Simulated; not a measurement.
Consider CsHgBr$_{3}$.

```cif
data_structure
_symmetry_space_group_name_H-M 'P 1'
_symmetry_Int_Tables_number 1
_cell_length_a 5.5893
_cell_length_b 5.5893
_cell_length_c 5.4876
_cell_angle_alpha 90.000
_cell_angle_beta 90.000
_cell_angle_gamma 90.000
_cell_volume 171.43
loop_
_atom_site_label
_atom_site_type_symbol
_atom_site_fract_x
_atom_site_fract_y
_atom_site_fract_z
_atom_site_occupancy
Cs1 Cs 0.00000 0.00000 0.00000 1
Hg1 Hg 0.50000 0.50000 0.50000 1
Br1 Br 0.00000 0.50000 0.50000 1
Br2 Br 0.50000 0.00000 0.50000 1
Br3 Br 0.50000 0.50000 0.00000 1
```

Space group P4/mmm; changed on purpose from its base cell (biaxial strain in the a-b plane, c and atoms relaxed: +1.0 %).

Computed with an electronic-structure code, DFT PBEsol, scalar-relativistic, plane waves, PAW.

**Predict the valence pseudo-density and electron localisation function between the atoms.**

Cs–Br (3.92 Å): ρ is about 0.04 e/Å³ halfway; the ELF is about 0.05 at the midpoint; no shared electron pair shows on this line.
Hg–Br (2.79 Å): ρ at the midpoint is about 0.3 e/Å³; the ELF is about 0.25 at the midpoint.

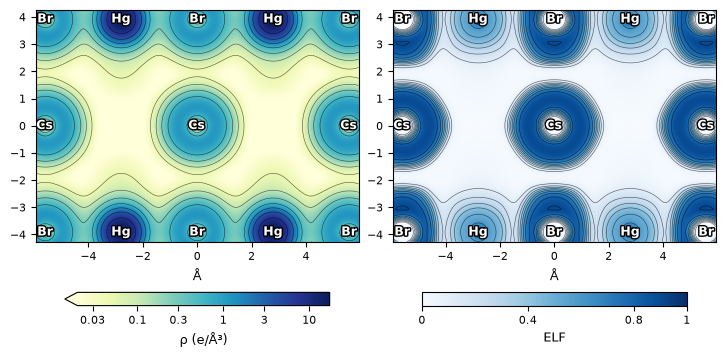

Computed valence pseudo-density and electron localisation function on the (101̄) plane of the conventional cell, in this order. 

Time and hardware: the PBEsol cell relaxation behind this (5 atoms in its input) took 55 s (wall time) on one thread of Arm Neoverse V1, with a peak memory of 0.51 GiB. Launch command: `dft run input.yaml --threads 1 --pin off --max-ram 2560MiB --backend cpu --events-out ev --progress --plain --runs-dir out`. The host was shared, and the program was a development build.
